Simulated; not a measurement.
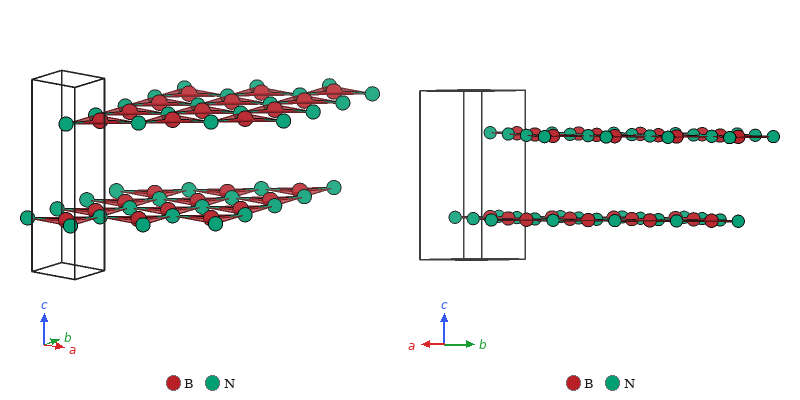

Polyhedra are drawn about B (bonds: B–N below 1.6 Å); other atoms are plain spheres. Two views of the same piece.

BN (space group P6_3/mmc, No. 194): a calculation's input that goes back to an entry of the Crystallography Open Database (an earlier step may have relaxed or displaced it).

Sharing among the drawn polyhedra:

| site | polyhedron | corner-sharing neighbours | edge-sharing | face-sharing | bond (Å) |
| --- | --- | --- | --- | --- | --- |
| B | BN3 triangle | 6 | 0 | 0 | 1.45 |

They form layers of corner-sharing triangles parallel to (001).

Time and hardware: the run behind this (4 atoms in its input) took 28 s of wall time on one thread (processor not recorded). The program was a development build.
